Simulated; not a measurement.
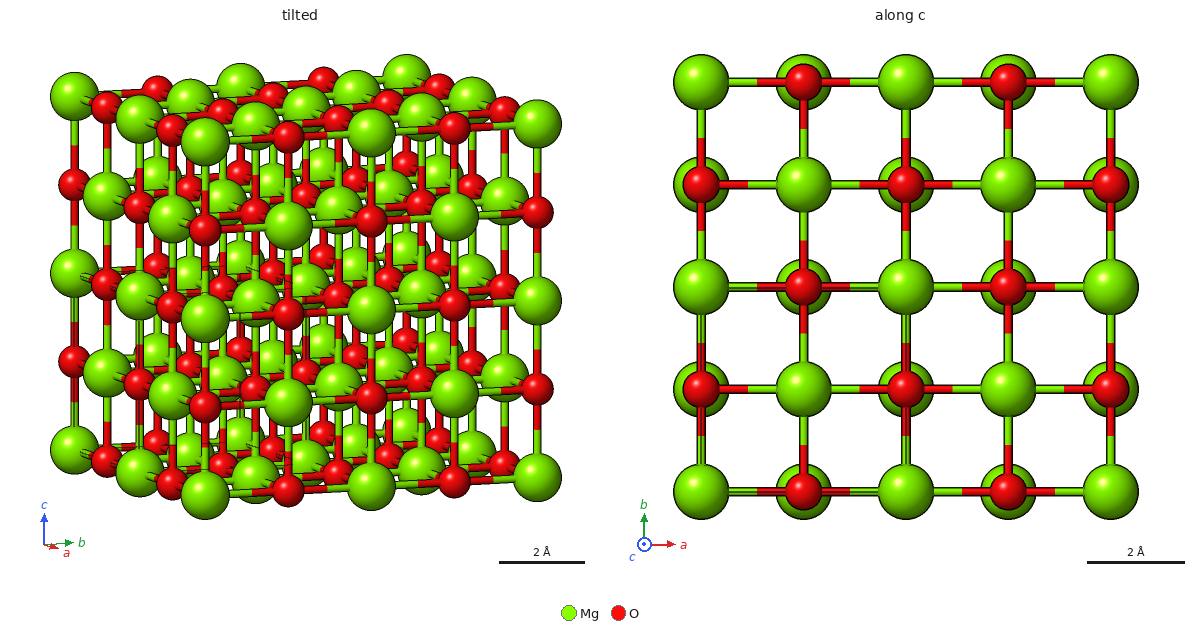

Drawn in the ball-and-stick manner and seen slightly off an axis and along the c axis. Solid lines give the conventional unit cell, repeated here 2×2×2 times.

What can be read from this drawing?

The formula is MgO. The space group is Fm-3m (No. 225); the lattice is face-centred cubic. The prototype is rock salt (NaCl type). Atoms per cell: 8 (4 Mg, 4 O). The Mg atoms are each bonded to six O in an octahedral arrangement at about 2.1 Å. The coordination shell of O holds six Mg in an octahedral arrangement at about 2.1 Å. The bonds build a three-dimensional framework.

The model was built from a measured structure from the Crystallography Open Database. Earlier steps of the study may have refined or changed the cell and positions. It went into a calculation with the program.

A run of the PBEsol phonon calculation behind this took 15 s of wall time on one thread of Intel Xeon Platinum 8259CL (Skylake/Cascade Lake), with a peak memory of 0.44 GiB. The host was shared, so the time is rough. The program was a development build.
